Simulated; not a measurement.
System: a (111) slab cut from InBi (P4/nmm), unrelaxed, ended by Bi planes, 16 atoms in the cell.

```xyz
16
Lattice="7.0876 0.0000 0.0000 3.6008 6.1047 0.0000 0.0000 0.0000 24.2835" Properties=species:S:1:pos:R:3 pbc="T T T"
Bi    5.0097    4.8854    7.5000
In    3.6008    2.0566    7.8137
In    8.9450    5.1090    7.8137
Bi    7.5360    2.2802    8.1274
Bi    5.0097    0.8373   10.3854
In    7.2016    4.1132   10.6991
In    1.8574    1.0609   10.6991
Bi    4.0492    4.3368   11.0128
Bi    8.6105    2.8939   13.2708
In    0.1140    0.0651   13.5845
In    5.4582    3.1175   13.5845
Bi    4.0492    0.2887   13.8981
Bi    5.1237    4.9505   16.1562
In    3.7148    2.1217   16.4698
In    9.0590    5.1741   16.4698
Bi    7.6500    2.3453   16.7835
```

Method: DFT PBE, scalar-relativistic, plane waves, PAW, no spin polarisation, 6×6×1 k mesh.

What does the potential across the slab give for the work function?

The work function is 4.12 eV, the same on both faces. The two vacuum levels agree, so the slab has no net dipole along its normal. The outermost atoms are 9.3 Å apart, which leaves 15.0 Å of vacuum in a cell 24.3 Å high.

The atoms aren't at rest in this cell (largest force 0.4 eV/Å), so the relaxed material can differ. Spin-orbit coupling is left out, which matters for Bi.

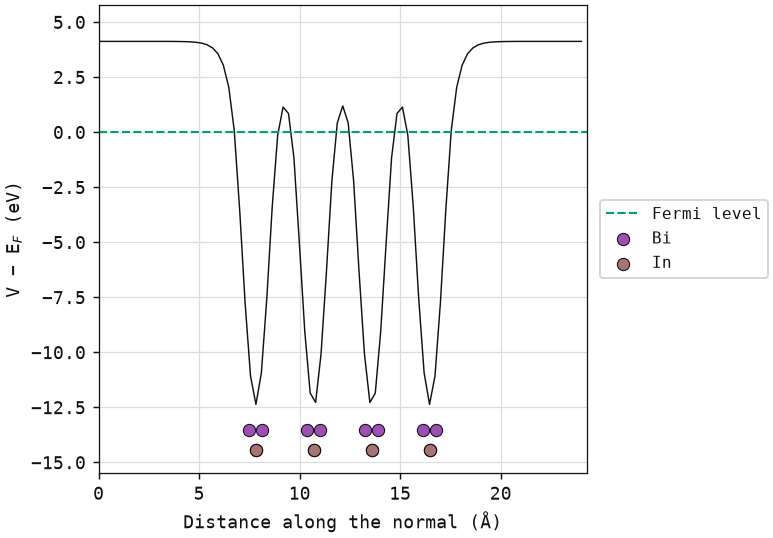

Plane-averaged electrostatic potential energy of an electron across the slab; circles at the bottom mark the heights of the atoms.

Timing: the PBE single point behind this (16 atoms in its input) needed 89 s of wall time on 4 threads of Arm Neoverse V1, with a peak memory of 3.4 GiB. The command was `dft run input.yaml --threads 4 --pin off --max-ram 10240MiB --backend cpu --events-out ev --progress --plain --runs-dir out`. The host was shared, so the time is rough. The program was a development build.
